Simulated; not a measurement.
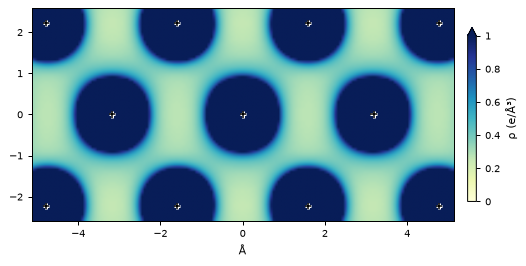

The valence pseudo-density on a plane through atoms (crosses mark nuclei in the plane).

All numbers below come from Kohn-Sham DFT of a periodic cell, HSE06, built-in PAW.

Candidates:
A. TaW, a = 3.18 Å, b = 4.55 Å, c = 4.46 Å, α = 90.00°, β = 90.00°, γ = 90.00°. Space group Cmmm; a cell that goes back to a database of computed crystals (as listed there, or changed since), not necessarily the ambient phase; computed pressure about 10 GPa in this cell.
B. SnO2, a = 4.74 Å, b = 4.74 Å, c = 3.19 Å, α = 90.00°, β = 90.00°, γ = 90.00°. Space group P4₂/mnm.
C. BaZrO3, a = 4.19 Å, b = 4.19 Å, c = 4.19 Å, α = 90.00°, β = 90.00°, γ = 90.00°. Space group Pm-3m.

> Which candidate gave the map?

Candidate A: TaW on the (010) plane of the conventional cell, which holds W and Ta. Ta–W (2.74 Å): the density is about 0.39 e/Å³ at the midpoint.

Wall times: HSE06 single point (2 atoms), 17 s; HSE06 band structure (2 runs, 5 to 6 atoms), 39 to 75 s each. They ran on one NVIDIA H100 GPU, with 2 threads of AMD EPYC 7R13 (Zen 3). This isn't a like-for-like benchmark. The hosts were shared, so the times are rough. The program was a development build.
